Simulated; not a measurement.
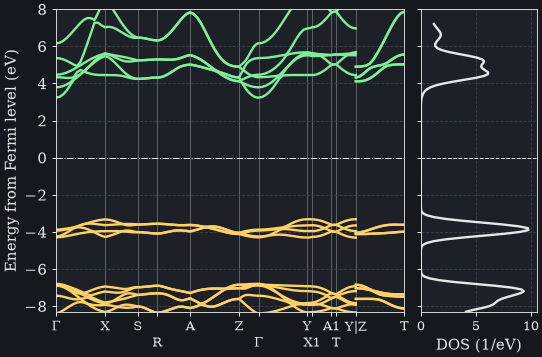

Band structure and density of states. Energies are counted from the Fermi level. The DOS curve is built from the levels of the k mesh with Gaussians 0.55 eV wide, which also blur the band edges; ripples of that width can come from the mesh.

This input was run:

```yaml
crystal:
  lattice:
    - [2.63591123, -2.38737812, 0.0]
    - [2.63591123, 2.38737812, 0.0]
    - [0.0, 0.0, 6.58717491]
  atoms:
    - { symbol: O, position: [0.30650857, 0.69349143, 0.60815661] }
    - { symbol: O, position: [0.69349143, 0.30650857, 0.39184339] }
    - { symbol: O, position: [0.19349143, 0.80650857, 0.10815661] }
    - { symbol: O, position: [0.80650857, 0.19349143, 0.89184339] }
    - { symbol: C, position: [0.5, 0.5, 0.5] }
    - { symbol: C, position: [0.0, 0.0, 0.0] }
hamiltonian:
  xc: pbesol
  pseudopotentials: { kind: paw }
kpoints:
  mp_grid: { grid: [8, 8, 4] }
  band_path:
    path:
      - [[0.0, 0.0, 0.0], [0.4550788467, -0.4550788467, 0.0], [0.0, -0.5, 0.0], [0.0, -0.5, -0.5], [0.4550788467, -0.4550788467, -0.5], [0.0, 0.0, -0.5], [0.0, 0.0, 0.0], [-0.5, -0.5, 0.0], [-0.4550788467, -0.5449211533, 0.0], [-0.4550788467, -0.5449211533, -0.5], [-0.5, -0.5, -0.5], [-0.5, -0.5, 0.0]]
      - [[0.0, 0.0, -0.5], [-0.5, -0.5, -0.5]]
    npoints: 14
scf:
  occupations: { method: fermi_dirac, width: 0.05 }
  n_extra_bands: 15
output:
  forces: true
  stress: true
  eigenvalues: true
  fatbands: false
```

System: CO$_{2}$, space group Cmce (No. 64), 6 atoms in the primitive cell.

PBEsol, built-in PAW, no spin polarisation, no spin-orbit coupling, 8×8×4 k mesh, 420 eV cutoff, Fermi-Dirac smearing of 0.05 eV.

Is there a gap? Give its size, its kind and where the band edges lie.

Answer. An insulator. The gap along this path is 6.55 eV and indirect, from the valence-band top at Y to the conduction-band bottom at Γ; the smallest direct gap is 7.11 eV, at Γ. At X the top valence band lies only 0.01 eV lower.

What are the direct gaps at X, R and S?

Answer. The direct gaps are 7.77 eV at X, 7.88 eV at R and 7.84 eV at S.

How many bands meet at the valence-band top?

Answer. The top valence level at Y is a single band, not degenerate (spin aside).

The PAW data sets were made with another functional. LDA, GGA and most meta-GGA functionals understate gaps. The cell comes from a database of computed structures, and whether it is the stable form of this composition wasn't checked. In reduced coordinates of the cell that was run, X is (0.455, −0.455, 0), S is (0, −0.5, 0), R is (0, −0.5, −0.5), A is (0.455, −0.455, −0.5), Z is (0, 0, −0.5), Y is (−0.5, −0.5, 0), X1 is (−0.455, −0.545, 0), A1 is (−0.455, −0.545, −0.5) and T is (−0.5, −0.5, −0.5).

Cost: the PBEsol band structure behind this (6 atoms in its input) needed 10 s of wall time on 2 threads of Intel Xeon Platinum 8375C (Ice Lake), with a peak memory of 0.47 GiB. Launch command: `dft run input.yaml --threads 2 --pin off --max-ram 5632MiB --backend cpu --events-out ev --progress --plain --runs-dir out`. The host was shared with other jobs. The program was a development build.
